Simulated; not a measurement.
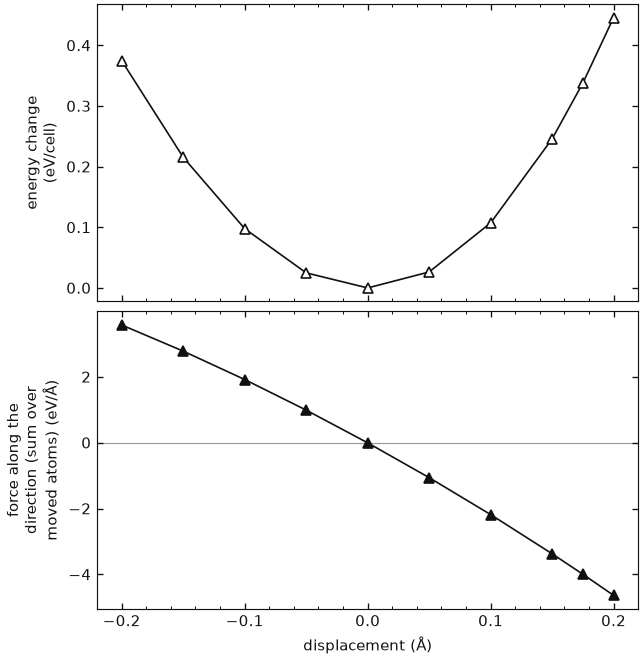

The picture above shows the energy change and force along the direction (sum over moved atoms) against displacement for Al₃GaN₄, space group Pm (No. 6).

The given structure:
```xyz
8
Lattice="5.0434 0.0000 0.0001 0.0000 3.1301 0.0000 -0.0032 0.0000 5.4180" Properties=species:S:1:pos:R:3 pbc="T T T"
Al    2.5223    1.5650    0.9066
Al    0.0019    1.5650    4.5230
Al    0.0044    0.0000    1.7971
Ga    2.5166    0.0000    3.6095
N     0.5585    0.0000    3.6102
N     0.6170    1.5650    0.9057
N     3.1500    1.5650    4.5522
N     3.1419    0.0000    1.7679
```

How it was computed, with an electronic-structure code: one atom of a crystal moved along a line, all else fixed, by plane-wave density functional theory with PAW datasets, free energies less that of the undisturbed cell; scalar-relativistic. Level: PBEsol, no spin polarisation.

```csv
setting,value
wave cutoff,420 eV
k mesh,6×8×4
occupations,Gaussian
smearing width,0.05 eV
k shift,"(0, 0, 0) (mesh steps)"
start,relaxed
moved atom,1
direction,"(-0.8132, 0, -0.582) (Cartesian unit vector)"
```

### Is the starting structure at a minimum along this coordinate?

Yes: the energy rises on both sides of the starting structure, which is therefore a minimum along this path.

### What does the force along the direction (sum over moved atoms) do across the range?

It falls from 3.57 eV/Å at displacement −0.200 Å to −4.64 eV/Å at 0.200 Å, and changes sign near 0.000 Å.

### What does the calculation give for the harmonic force constant k (E = k x²/2 near the start)?

20.5 eV/Å².

Timing: 10 of the runs behind this (PBEsol single point; inputs of 8 atoms) needed 3.2 to 7.9 s of wall time each (median 7.6 s), on 2 threads of AMD EPYC 7R43 (Zen 3) or AMD EPYC 9R45 (Zen 5). Launch command: `dft run input.yaml --threads 2 --pin off --max-ram 5120MiB --backend cpu --events-out ev --progress --plain --runs-dir out`. The hosts were shared, so the times are rough. The program was a development build.
